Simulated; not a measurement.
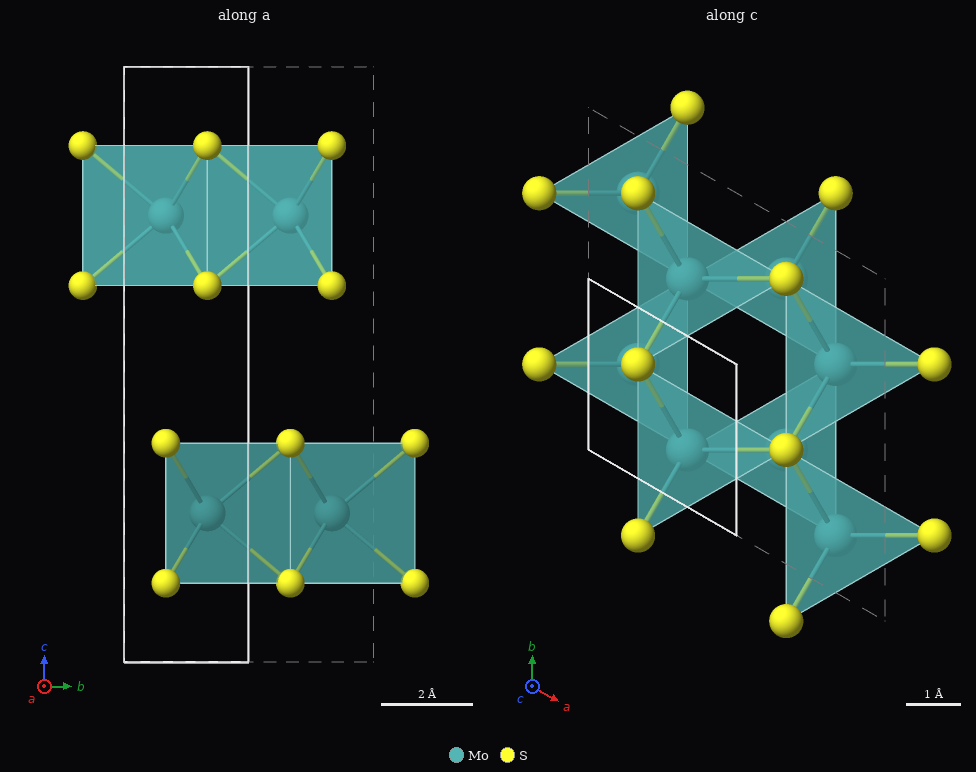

An orthographic polyhedral view of the structure, along the a axis and along the c axis. One conventional unit cell is drawn solid; the view covers 2×2×1 cells. A few atoms beyond the faces are included.

MoS2, space group P6_3/mmc (No. 194), a = 3.19 Å, b = 3.19 Å, c = 13.20 Å, α = 90.00°, β = 90.00°, γ = 120.00°.

Electronic-structure method: DFT r2SCAN, scalar-relativistic, plane waves, PAW. Parameters: plane waves to 500 eV, k-points on an 8×8×2 grid, Gaussian smearing of 0.05 eV, collinear spins.

Question: Is the electronic structure metallic or gapped?

Answer: A semiconductor at this level, with a gap of 1.37 eV on the k-mesh (the true edges may lie between mesh points, so the gap can be somewhat smaller).

Starting structure: a structure based on an entry of the Crystallography Open Database. It was relaxed at fixed volume with the program, DFT r2SCAN, scalar-relativistic, plane waves, PAW.

Time and hardware: the r2SCAN fixed-volume relaxation behind this (6 atoms in its input) took 37 s of wall time on 4 threads of Arm Neoverse V1, with a peak memory of 0.78 GiB. The host was shared with other jobs. The program was a development build.
